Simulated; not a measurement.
Structure data:

```
CELL_PARAMETERS angstrom
5.22926 0.00000 0.00000
0.00000 9.09456 0.00000
0.00000 0.00000 8.96943
ATOMIC_POSITIONS crystal
Si 0.00000 0.07478 0.83950
Si 0.50000 0.07478 0.66050
Si 0.00000 0.92522 0.16050
Si 0.50000 0.92522 0.33950
O 0.50000 0.75000 0.35855
O 0.50000 0.25000 0.64145
O 0.75000 0.02292 0.75000
O 0.75000 0.97708 0.25000
O 0.25000 0.97708 0.25000
O 0.25000 0.02292 0.75000
O 0.00000 0.00000 0.00000
O 0.50000 0.00000 0.50000
Si 0.50000 0.57478 0.33950
Si 0.00000 0.57478 0.16050
Si 0.50000 0.42522 0.66050
Si 0.00000 0.42522 0.83950
O 0.00000 0.25000 0.85855
O 0.00000 0.75000 0.14145
O 0.25000 0.52292 0.25000
O 0.25000 0.47708 0.75000
O 0.75000 0.47708 0.75000
O 0.75000 0.52292 0.25000
O 0.50000 0.50000 0.50000
O 0.00000 0.50000 0.00000
```

Q: What would you see if this were drawn?

A: Chemical formula SiO$_{2}$. The symmetry is that of Imma (No. 74), on a body-centred orthorhombic lattice. With Z = 8, the cell contains 8 Si, 16 O. The polyhedra are SiO4 tetrahedra; they share corners. Around each Si lie four O in a tetrahedral arrangement at 1.59 to 1.60 Å. O is linked to two Si at 1.59 to 1.60 Å. The bonds build a three-dimensional framework.

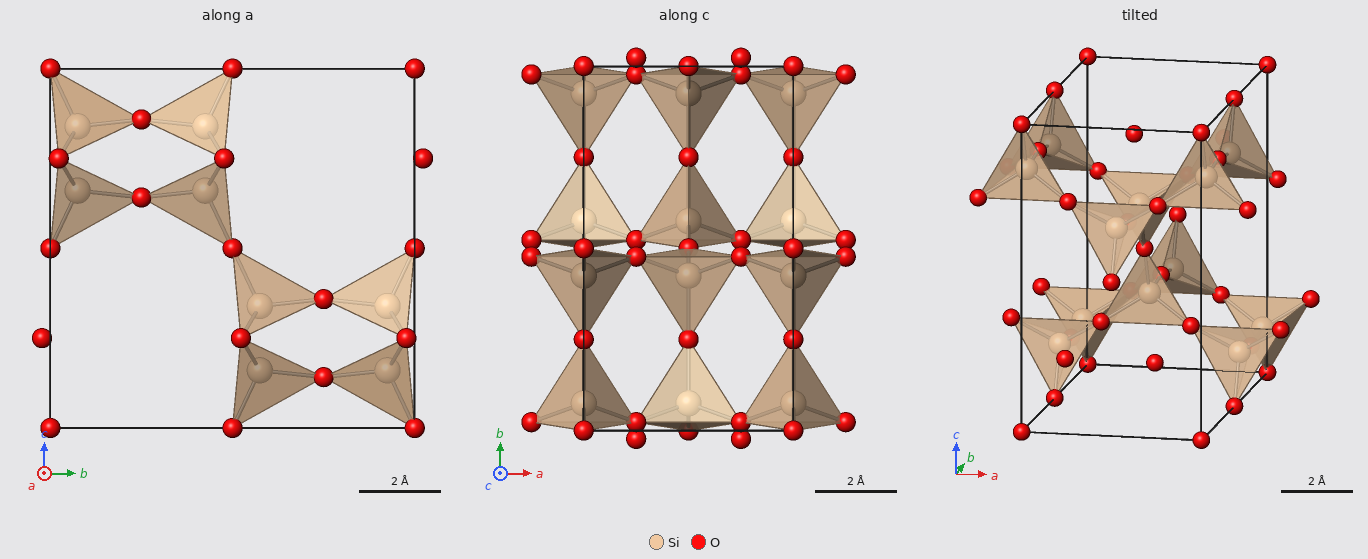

Polyhedral model, viewed along the a axis, along the c axis and slightly off an axis. The outline marks the conventional unit cell. Some neighbours outside the box are added.

Its origin is a structure listed in the Materials Project. It was relaxed at fixed volume with DFT LDA, scalar-relativistic, plane waves, PAW.

Time and hardware: the LDA fixed-volume relaxation behind this (12 atoms in its input) took 33 s on 2 threads of AMD EPYC 9R45 (Zen 5), with a peak memory of 0.73 GiB. Launch command: `dft run input.yaml --threads 2 --pin off --max-ram 5120MiB --backend cpu --events-out ev --progress --plain --runs-dir out`. The host was shared with other jobs. The program was a development build.
